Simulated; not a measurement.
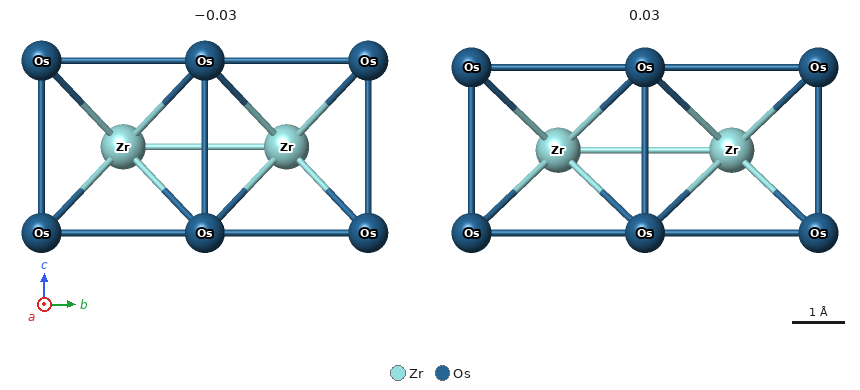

Solid ZrOs (set up in Pm-3m), under biaxial strain in the a–b plane (c relaxed, atoms fixed by symmetry), with energies (extrapolated to zero smearing) counted from the relaxed crystal, which is the row at zero. The picture shows the first and the last member. Style: ball-and-stick. Shown: the cell of the calculation, repeated 1 × 2 × 1 with one cell outlined, along the a axis.

Computed with an electronic-structure code: DFT PBE, scalar-relativistic, plane waves, PAW. Set-up: plane-wave cutoff 420 eV; k-point mesh 12 × 12 × 12; occupations gaussian; smearing width 0.1 eV; no spin polarisation; force threshold 0.008 eV/Å.

| strain | energy (meV/atom) | a (Å) | c (Å) |
| --- | --- | --- | --- |
| −0.03 | 43.54 | 3.184 | 3.357 |
| −0.02 | 19.02 | 3.217 | 3.328 |
| −0.01 | 4.59 | 3.249 | 3.304 |
| 0.0 | 0.00 | 3.282 | 3.282 |
| 0.01 | 4.67 | 3.315 | 3.261 |
| 0.02 | ? | ? | ? |
| 0.03 | 40.35 | 3.381 | 3.224 |

Estimate the missing row from the others, and compare with the calculation.

A parabola through three neighbouring rows (0.0, 0.01, 0.03) gives, with Lagrange weights, (−0.3333)(0.00) + (1.0000)(4.67) + (0.3333)(40.35) = 18.12 meV/atom. The calculation gives 18.25 meV/atom (a = 3.348 Å, c = 3.242 Å). The estimate is 0.13 meV/atom too low. From the first member to the last: Os–Os 3.184 → 3.381 Å, Zr–Zr 3.184 → 3.381 Å, Os–Os 3.357 → 3.224 Å.

The whole series:

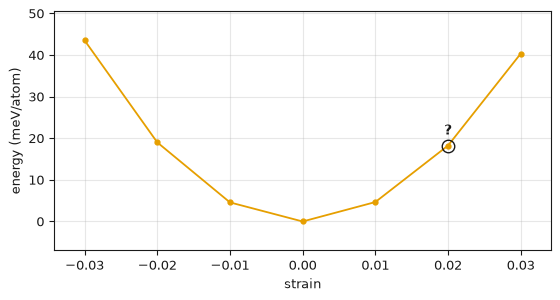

Wall time of the runs with 2 atoms in the input, where recorded: PBE single point, 2.9 s; PBE cell relaxation (6 runs), 19 to 25 s each. They ran on one thread (processor not recorded). This isn't a like-for-like benchmark. The program was a development build.
